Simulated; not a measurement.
**Run report: KBiS2, single-point calculation**

KBiS2 (R-3m, 4 atoms in the cell), computed with DFT PBEsol, scalar-relativistic, plane waves, PAW, no spin polarisation.

The structure derives from an entry of the Crystallography Open Database. Figures and captions count atoms from 1; the log counts them from 0 in places.

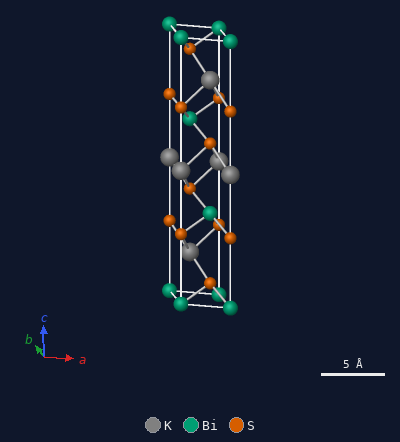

Fig. 1: The structure (ball-and-stick view of the cell 3 times as large as that of the calculation, set on its symmetry axes, seen slightly off an axis). Near neighbours in the crystal (not all of them lie inside the picture): K has 6 S at 3.18 Å; Bi has 6 S at 2.85 Å; S has 3 Bi at 2.85 Å and 3 K at 3.18 Å.

The input
```yaml
crystal:
  lattice:
    - [2.064401, 1.1918824731, 7.36347]
    - [-2.064401, 1.1918824731, 7.36347]
    - [0.0, -2.3837649461, 7.36347]
  atoms:
    - { symbol: K, position: [0.5, 0.5, 0.5] }
    - { symbol: Bi, position: [0.0, 0.0, 0.0] }
    - { symbol: S, position: [0.7377266667, 0.7377266667, 0.7377266667] }
    - { symbol: S, position: [0.2622733333, 0.2622733333, 0.2622733333] }
basis:
  ecutwfc: 420
  fft_grid_basis: typed
kpoints:
  mp_grid: { grid: [9, 9, 9] }
hamiltonian:
  xc: pbesol
scf:
  occupations: { method: gaussian, width: 0.05 }
output:
  forces: true
  stress: true
  eigenvalues: true
  bader: true
  write_density: true
  volumetric_format: npy
```

Machine: 1 thread of Arm Neoverse V1, 24 GiB of memory available, shared host.

Command:
```bash
dft run input.yaml --threads 1 --pin off --max-ram 2560MiB --backend cpu --events-out ev --progress --plain --runs-dir out
```

The program's output
```
Engine: dft, aarch64-unknown-linux-gnu
Pseudopotentials: kind: paw
Pseudopotential: K, paw, valence charge 9, recommended cutoff 420 eV (normal), K.paw
Pseudopotential: Bi, paw, valence charge 15, recommended cutoff 420 eV (normal), Bi.paw
Pseudopotential: S, paw, valence charge 6, recommended cutoff 420 eV (normal), S.paw
Functional definition: PBEsol
  exchange = pbesol_x
  correlation = pbesol_c
Crystal: 4 atoms, lattice volume = 108.708 Å³
Basis set: ecut = 420 eV, 2107 PW (Γ), exchange–correlation on 108×108×108 points (8 copies of the dense FFT grid, shifted against one another)
Bands: 22, of which v1, the nominal top of the filled ones, is band 18 counted from 1 (17 counted from 0)
Symmetry: 12 space group operations
Space group: R-3m (ITA 166), of the structure as read, at distance tolerance 4.8e-5 Å
k-points: 85 of 729
Non-local potential: K, projectors of the file, l = 0: 3, l = 1: 2, l = 2: 2
Non-local potential: Bi, projectors of the file, l = 0: 2, l = 1: 2, l = 2: 2, l = 3: 2
Non-local potential: S, projectors of the file, l = 0: 2, l = 1: 2, l = 2: 2
PAW form: soft (Blöchl's): semilocal exchange-correlation on the pseudo side does not see the compensation charge
PAW frozen core: K, regenerated for the run's functional, and the local potential with it (the file was generated under x = pbe(κ = 0.804, μ = 0.2195149727645171), c = pbe(β = 0.06672455060314922))
PAW frozen core: Bi, regenerated for the run's functional, and the local potential with it (the file was generated under x = pbe(κ = 0.804, μ = 0.2195149727645171), c = pbe(β = 0.06672455060314922))
PAW frozen core: S, regenerated for the run's functional, and the local potential with it (the file was generated under x = pbe(κ = 0.804, μ = 0.2195149727645171), c = pbe(β = 0.06672455060314922))
PAW one-centre angular grid: K, 110 points (default); XC on 64 Gauss nodes
PAW one-centre angular grid: Bi, 590 points (default); XC on 64 Gauss nodes
PAW one-centre angular grid: S, 110 points (default); XC on 64 Gauss nodes
Initial density: superposition of atomic densities (neutral atoms: chi_scale 0, normalization atom), corrected by the library's trained network
Initial wavefunctions: pseudopotential atomic-orbital guess
Functional: x = pbesol(κ = 0.804, μ = 0.12345679012345678), c = pbesol(β = 0.046)
SCF iter   1: F=—  HF=-15531.139237 eV  |F-HF|=—  |Δ(HF+E_count)|=         —  Δρ=4.44e-3  dr2=3.99e-2  ethr=1.77e-3  ⟨swp⟩=7.1  Hψ=9668  notcnv=0
preconditioner: auto → Resta (q_TF=auto, 2.269 Å⁻¹)  ε∞=3.8  [insulator: Δε(μ)=1.302 eV  Ē_g=10.479 eV  σ=0.050 eV  W_gap=1.00  n_scr=28 (ndim 8)  ℏωp=17.4 eV  f_vac=0.037  D(μ)=0.00/eV (n_scr^D=0)  ε∞_Penn≈3.8]
SCF iter   2: F=—  HF=-15531.126744 eV  |F-HF|=—  |Δ(HF+E_count)|=   1.25e-2  Δρ=1.39e-3  dr2=2.72e-3  ethr=1.11e-4  ⟨swp⟩=2.1  Hψ=3097  notcnv=0
SCF iter   3: F=—  HF=-15531.126241 eV  |F-HF|=—  |Δ(HF+E_count)|=   5.02e-4  Δρ=5.14e-4  dr2=3.36e-4  ethr=7.55e-6  ⟨swp⟩=2.9  Hψ=3258  notcnv=0
SCF iter   4: F=—  HF=-15531.126282 eV  |F-HF|=—  |Δ(HF+E_count)|=   4.03e-5  Δρ=1.27e-4  dr2=2.71e-5  ethr=9.32e-7  ⟨swp⟩=2.5  Hψ=2615  notcnv=0
SCF iter   5: F=—  HF=-15531.126287 eV  |F-HF|=—  |Δ(HF+E_count)|=   4.88e-6  Δρ=2.96e-5  dr2=1.12e-6  ethr=7.54e-8  ⟨swp⟩=2.0  Hψ=2458  notcnv=0
SCF iter   6: F=-15531.126289 eV  HF=-15531.126289 eV  |F-HF|=1.06e-7  |Δ(HF+E_count)|=   2.24e-6  Δρ=6.80e-6  dr2=6.84e-8  ethr=2.78e-10  ⟨swp⟩=7.0  Hψ=9756  notcnv=0
SCF 1 converged in 6 iterations: F = -15531.126289 eV  dr2 = 6.84e-8
  greatest PAW one-centre occupation: 0.990 electrons in one spin orbital (limit 2), on the Bi atom at site 1 (counted from 0), in its partial waves of l = 2
SCF converged after 6 iterations
Free energy (F): -15531.126289 eV
Harris-Foulkes:  -15531.126289 eV  (|F-HF|=1.06e-7)
Internal energy: -15531.126289 eV  (E = F + TS)
E sigma→0 (E₀):  -15531.126289 eV
Fermi energy:    6.360490 eV
--- Per-component energies (eV) ---
  E_band       = -232.901976
  E_kinetic    = 767.417643
  E_local      = -2569.706684  (includes V_loc(G=0)·N_el)
  E_nonlocal   = 635.317605
  E_hartree    = 871.814915
  E_xc         = -476.927402
  E_vxc        = -483.513794  (∫ρ·V_xc dr)
  E_paw        = -12438.894432  (= ΣΔE_a)
  E_vpaw       = -326.044797  (= ΣTr[D̂ρ^β])
  E_aug_tail   = -0.000466  (compensation charges beyond the density's cutoff)
  E_ewald      = -2320.469005
  E_core_change = 0.321536  (= ΣΔE_core)
  E_smearing   = -0.000000  (= −TS)
  E_closure    = 0.000000  (closes the sum)
  Σ components = -15531.126289   (vs F -15531.126289, Δ=0.00e0)
--- Forces (eV/Å), atoms counted from 1 ---
  atom   1  K      0.00000000     0.00000000    -0.00000000
  atom   2  Bi     0.00000000     0.00000000    -0.00000000
  atom   3  S     -0.00000000    -0.00000000    -0.09229277
  atom   4  S      0.00000000     0.00000000     0.09229277
  max |Σ_I F_I| component: 4.63e-18 eV/Å
--- Stress (GPa, compression-positive) ---
       -1.215257       0.000000       0.000000
        0.000000      -1.215257       0.000000
        0.000000       0.000000      -0.927102
  P = ⅓ Tr σ = -1.1192 GPa (-11.192 kbar)
--- Band table (eV; the first three rows and the last of 85) ---
  k-point 0: bands = ["-23.1383", "-16.5013", "-16.4888", "-16.4888", "-16.4804", "-16.4804", "-7.3511", "-6.9570", "-6.6585", "-6.6585", "-5.1878", "-2.0952", "4.5137", "4.5137", "4.6159", "4.8090", "4.9430", "4.9430", "7.2063", "8.7137", "8.7137", "10.6027"]
  k-point 1: bands = ["-23.1363", "-16.4997", "-16.4904", "-16.4862", "-16.4818", "-16.4801", "-7.2646", "-6.9227", "-6.6661", "-6.6644", "-5.1755", "-2.2144", "3.6489", "4.2377", "4.3882", "4.8310", "5.0389", "5.4224", "7.6972", "8.4662", "8.8827", "10.8971"]
  k-point 2: bands = ["-23.1313", "-16.4997", "-16.4923", "-16.4839", "-16.4833", "-16.4751", "-7.0572", "-6.8630", "-6.6793", "-6.6080", "-5.1382", "-2.5956", "2.9010", "3.7008", "3.7866", "4.7358", "5.0744", "5.6069", "8.0298", "9.1566", "9.2355", "11.1024"]
  k-point 84: bands = ["-23.1363", "-16.4997", "-16.4904", "-16.4862", "-16.4818", "-16.4801", "-7.4727", "-6.7039", "-6.6644", "-6.4682", "-5.4605", "-2.1072", "3.8759", "4.1619", "4.2330", "4.5606", "5.0556", "5.5675", "7.6327", "8.7591", "8.7932", "10.6591"]
--- Bader charges: 4 sites ---
  site symbol  charge [e]  shift [e]
     0      K      0.7836     0.0000
     1     Bi      1.2664     0.0000
     2      S     -1.0250     0.0000
     3      S     -1.0250     0.0000
  estimated error of the sums over rays = 3.7e-4 e
```

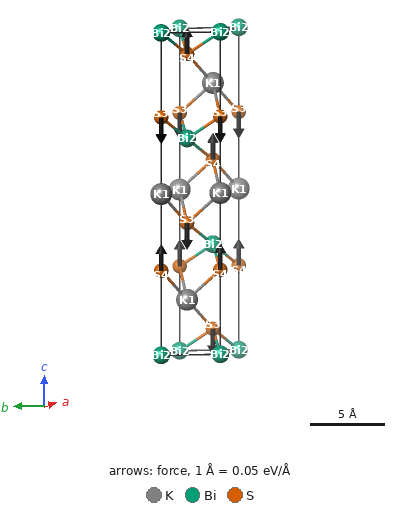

Fig. 2: Forces on the atoms as black arrows (ball-and-stick view of the cell 3 times as large as that of the calculation, set on its symmetry axes, seen at an oblique angle; atoms are numbered from 1 in the order of the input). The largest act on S3, S4 (0.09 eV/Å). The geometry is not a stationary point of this energy.

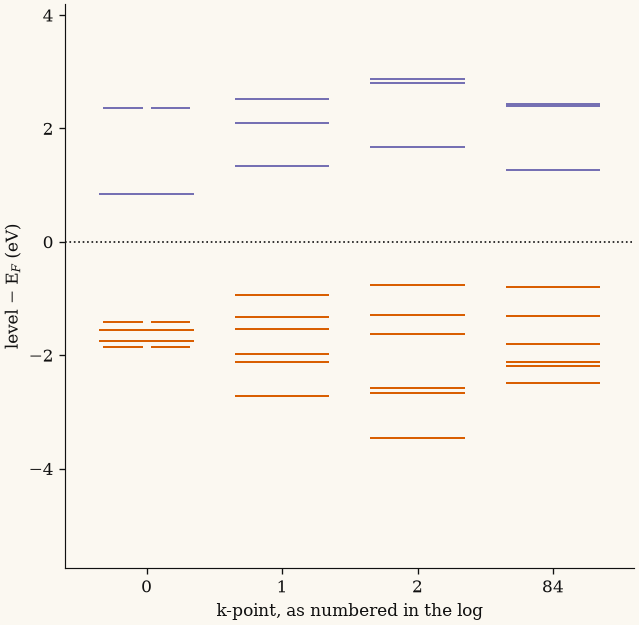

Fig. 3: Kohn–Sham levels near the Fermi level (dotted) at the few k-points that the log prints; levels within 0.02 eV of each other stand side by side. Among these points the highest filled and lowest empty levels are 1.60 eV apart; the gap on the full mesh, 1.38 eV, has an edge at a point that isn't printed.

Key numbers

| quantity | value |
| --- | --- |
| outcome | converged |
| space group (tolerance 0.01 Å) | R-3m (166) |
| electrons treated | 36 |
| free energy | −15531.1263 eV |
| Fermi energy | 6.360 eV |
| gap on the k-point mesh | 1.38 eV |
| pressure | −1.12 GPa |
| largest force (length of the vector) | 0.092 eV/Å |
| wall time | 29 s |
| peak memory | 0.54 GiB |

Notes

Spin–orbit coupling is left out, which matters for Bi.
